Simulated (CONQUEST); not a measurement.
**Run report: ZnO, converge calculation**

- system: ZnO (P1, 8 atoms in the cell)
- method: Kohn-Sham DFT of a periodic cell, LDA, PseudoDojo NC LDA, no spin polarisation (CONQUEST 1.3)

The structure derives from an entry of the Crystallography Open Database. It belongs to a series of runs on one base structure; here: grid_cutoff = 220.

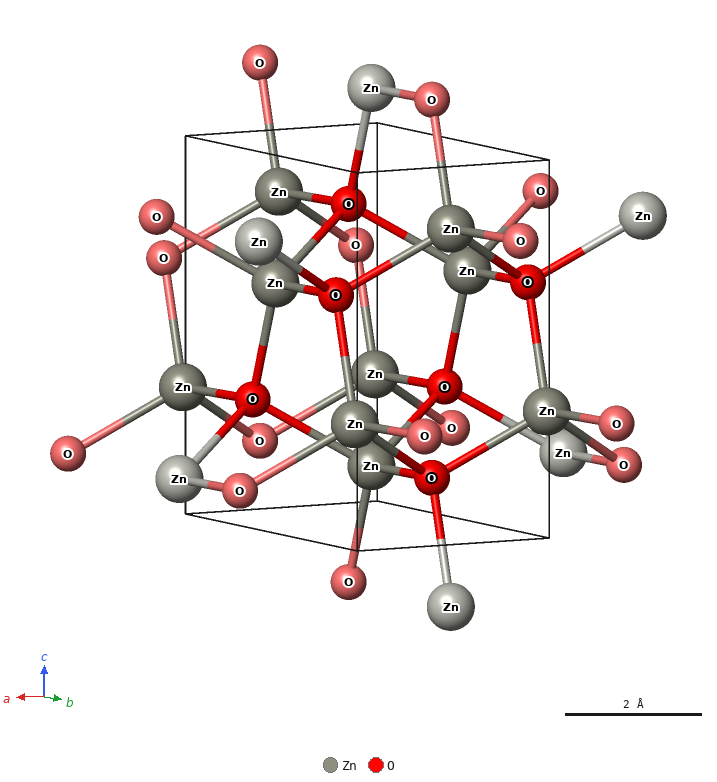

*The structure as given in the input (ball-and-stick view of the cell of the calculation, seen at an oblique angle; neighbours outside the cell are drawn fainter).*

**Summary**

- outcome: converged
- space group (tolerance 0.01 Å): P1 (1)
- electrons treated: 104
- free energy: −24537.6632 eV
- Fermi energy of the self-consistent step: −5.762 eV
- gap on the k-point mesh: 0.79 eV
- pressure: −2.67 GPa
- largest force (length of the vector): 1.036 eV/Å
- hardware: 1 thread of Intel Xeon @ 2.60GHz (Ice Lake), 24 GiB of memory available, shared host
- wall time: 1.8 min
- peak memory: 1.6 GiB

**Input file**
```
IO.Title ZnO
IO.Coordinates coords.dat
IO.FractionalAtomicCoords T
IO.Iprint 2
IO.Iprint_init 1
General.NumberOfSpecies 2
General.PseudopotentialType hamann
AtomMove.TypeOfRun static
AtomMove.FullStress T
Grid.GridCutoff 220
DM.SolutionMethod diagon
Diag.MPMesh T
Diag.GammaCentred T
Diag.MPMeshX 6
Diag.MPMeshY 4
Diag.MPMeshZ 4
Diag.kT 0.00183747
minE.SCTolerance 1e-6
SC.MaxIters 100
IO.AtomChargeOutput T
%block ChemicalSpeciesLabel
1 65.390 Zn
2 16.000 O
%endblock
```

Launched with:
```bash
OMP_NUM_THREADS=1 Conquest
```

**Log**
```
Simulation cell dimensions:     6.1403 a0 x     9.8374 a0 x    10.6353 a0

      Atomic coordinates (a0)
         Atom         X         Y         Z  Species
            1    0.0401    9.7622    3.5605        1
            2    3.1103    9.7622    8.8782        1
            3    3.0205    5.0580    1.6981        1
            4    6.0907    5.0580    7.0158        1
            5    0.0657    8.7344    7.0815        2
            6    3.1358    8.7344    1.7638        2
            7    3.0383    3.7860    8.9369        2
            8    6.1085    3.7860    3.6193        2

         Monkhorst-Pack mesh:   6 x   4 x   4 gamma-centred
        This calculation includes non-local pseudopotentials,
         with a maximum core radius of      6.17873674

    Job title: ZnO
    Job to be run: static calculation

    Ground state search:
      Support functions represented with PAO basis
      1:1 PAO to SF mapping
      Non-spin-polarised electrons
      Solving for the K matrix using diagonalisation
      Using Fermi-Dirac smearing

    Integration grid size:     48 x   72 x   72

    Integration grid spacing:  0.128 a0 x 0.137 a0 x 0.148 a0

    Number of species:  2
    --------------------------------------------------------
    |   #  mass (au)  Charge (e)  SF Rad (a0)  NSF  Label  |
    --------------------------------------------------------
    |   1     65.390      20.000        6.352   19  Zn     |
    |   2     16.000       6.000        5.022   13  O      |
    --------------------------------------------------------
          SCF tolerance:                 0.00000100
          SCF iterations:               100

    LibXC version:  6. 2. 2
    Using the LDA functional Slater exchange
    Using the LDA functional Perdew & Wang

           radial cut-off to be used is taken to be max PAO cut-off radius for this species:    6.178737

           greatest ang. mom. for making density from PAOs:  2

           radial cut-off to be used is taken to be max PAO cut-off radius for this species:    4.856058

           greatest ang. mom. for making density from PAOs:  2
    Minimum blocs/proc is     3888. Maximum blocs/proc is     3888
    set_atom_dens: In set_atomic_density, electrons :     104.000000000000
 matrix_size & matrix_size_padH =          128         128

    Screened ion int: energy:    -774.181192046739 Ha

    new_SC_potl: Starting.  Tolerance:  0.10000E-05

    PulayMixSC: Starting Pulay mixing, A_up =  0.500 A_dn =  0.500
    PulayMixSC: Spin non-polarised calculation.
          Harris-Foulkes Energy            :      -901.926470613615265 Ha
          (TS=0 as O(N) or entropic contribution is negligible)
          DFT Total Energy                 :      -901.390625286081558 Ha
          Total number of electrons        :       104.000000000001748
    PulayMixSC: Pulay iteration     1 residual:              0.32646E-02
          Harris-Foulkes Energy            :      -901.801780052371669 Ha
          GroundState Energy (E-(1/2)TS)   :      -901.801811254281347 Ha
          Free Energy (E-TS)               :      -901.801842456191139 Ha
          DFT Total Energy                 :      -901.613659850159365 Ha
          Total number of electrons        :       104.000011007750999
    PulayMixSC: Pulay iteration     2 residual:              0.25305E-02
          Harris-Foulkes Energy            :      -901.744613258172762 Ha
          GroundState Energy (E-(1/2)TS)   :      -901.744613395568649 Ha
          Free Energy (E-TS)               :      -901.744613532964536 Ha
          DFT Total Energy                 :      -901.741625919933767 Ha
          Total number of electrons        :       104.000015742509376
    PulayMixSC: Pulay iteration     3 residual:              0.58928E-03
          Harris-Foulkes Energy            :      -901.743572223712135 Ha
          GroundState Energy (E-(1/2)TS)   :      -901.743572863729014 Ha
          Free Energy (E-TS)               :      -901.743573503745893 Ha
          DFT Total Energy                 :      -901.739173936322004 Ha
          Total number of electrons        :       104.000024266291305
    PulayMixSC: Pulay iteration     4 residual:              0.30986E-03
          Harris-Foulkes Energy            :      -901.742508905147815 Ha
          GroundState Energy (E-(1/2)TS)   :      -901.742509101996120 Ha
          Free Energy (E-TS)               :      -901.742509298844425 Ha
          DFT Total Energy                 :      -901.742457590001322 Ha
          Total number of electrons        :       104.000025460106087
    PulayMixSC: Pulay iteration     5 residual:              0.33092E-04
          Harris-Foulkes Energy            :      -901.742490520511410 Ha
          GroundState Energy (E-(1/2)TS)   :      -901.742490707605839 Ha
          Free Energy (E-TS)               :      -901.742490894700154 Ha
          DFT Total Energy                 :      -901.742488484516230 Ha
          Total number of electrons        :       104.000025153507366
    PulayMixSC: Pulay iteration     6 residual:              0.86627E-05
          Harris-Foulkes Energy            :      -901.742489966284211 Ha
          GroundState Energy (E-(1/2)TS)   :      -901.742490156434542 Ha
          Free Energy (E-TS)               :      -901.742490346584873 Ha
          DFT Total Energy                 :      -901.742489940766518 Ha
          Total number of electrons        :       104.000024433768218
    PulayMixSC: Pulay iteration     7 residual:              0.15015E-05
          Harris-Foulkes Energy            :      -901.742489960773923 Ha
          GroundState Energy (E-(1/2)TS)   :      -901.742490151225638 Ha
          Free Energy (E-TS)               :      -901.742490341677239 Ha
          DFT Total Energy                 :      -901.742489957472458 Ha
          Total number of electrons        :       104.000024293022861
    PulayMixSC: Pulay iteration     8 residual:              0.34989E-06
    PulayMixSC: Reached SCF tolerance of  0.34989E-06 after      8 iterations
      | Number of electrons      =       104.000024
      |* band energy as 2Tr[K.H] =      -143.089070218127489 Ha
      |  screened ion-ion energy =      -774.181192046738943 Ha
      |  Ha correction           =         1.521117373805703 Ha
      |  XC correction           =        14.006652653101060 Ha
      | GS Energy as E-(1/2)TS   =      -901.742490151225638 Ha
      | Free Energy as E-TS      =      -901.742490341677239 Ha
      |* Harris-Foulkes energy   =      -901.742489960773923 Ha
      |* DFT total energy        =      -901.742489957472458 Ha
      |  estimated accuracy      =        -0.000000003301466 Ha

    force: Forces on atoms (Ha/a0)
    force:  Atom   X              Y              Z
    force:     1   0.0019630087   0.0170126251  -0.0022228494
    force:     2   0.0019630087   0.0170126251  -0.0022228494
    force:     3   0.0010430017  -0.0158211502   0.0124184414
    force:     4   0.0010430017  -0.0158211502   0.0124184414
    force:     5  -0.0030378013   0.0003356761   0.0030165956
    force:     6  -0.0030378013   0.0003356761   0.0030165956
    force:     7   0.0001971375  -0.0016049323  -0.0131114638
    force:     8   0.0001971375  -0.0016049323  -0.0131114638

    force: Maximum force :        0.01701263(Ha/a0) on atom         2 in y direction
    force: Force Residual:        0.01497334 Ha/a0
    force: Total stress:          4.69392049    -0.34025420    -0.42487083 GPa
                            -0.34025420     3.18859483    -1.18600720
                            -0.42487083    -1.18600720     0.13783222
    force: Average pressure:     -2.67344918 GPa

    force: Finished force
    get_E_and_F: Change in energy during last step of electronic optimisation:  0.55103E-08

    BIBLIOGRAPHY: Please consider citing the following references in the conquest.bib file

    CONQUEST:         Bowler2002pt, Miyazaki2004, Nakata2020
    Basis:            Bowler2019
    DM:               Bowler:2006xr
    Pseudopotentials: Hamann2013, Bowler2019
    XC references from LibXC:
      P. A. M. Dirac.,  Math. Proc. Cambridge Philos. Soc. 26, 376 (1930)
```

**File coords.dat**
```
    6.1403022146     0.0000000000     0.0000000000
    0.0000000000     9.8373642945     0.0000000000
    0.0000000000     0.0000000000    10.6353154086
8
  0.0065345000   0.9923550000   0.3347805000 1 T T T
  0.5065345000   0.9923550000   0.8347805000 1 T T T
  0.4919195000   0.5141600000   0.1596675000 1 T T T
  0.9919195000   0.5141600000   0.6596675000 1 T T T
  0.0106960000   0.8878760000   0.6658460000 2 T T T
  0.5106960000   0.8878760000   0.1658460000 2 T T T
  0.4948200000   0.3848630000   0.8403050000 2 T T T
  0.9948200000   0.3848630000   0.3403050000 2 T T T
```

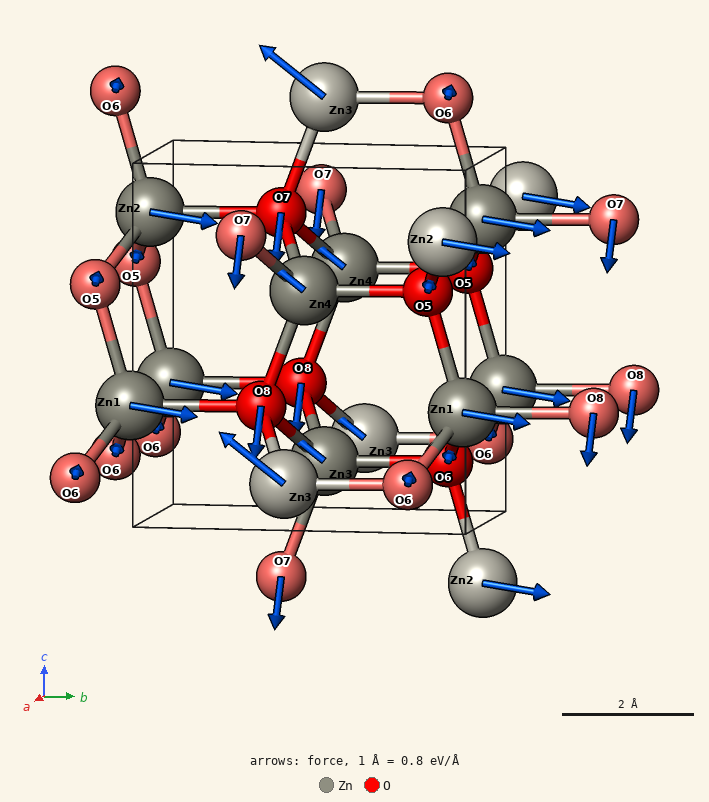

*Forces on the atoms as blue arrows (ball-and-stick view of the cell of the calculation, seen slightly off an axis; neighbours outside the cell are drawn fainter; atoms are numbered from 1 in the order of the input).*

The largest act on Zn3, Zn4 (1.04 eV/Å); Zn1, Zn2 (0.89 eV/Å); O7, O8 (0.68 eV/Å). The geometry is not a stationary point of this energy.
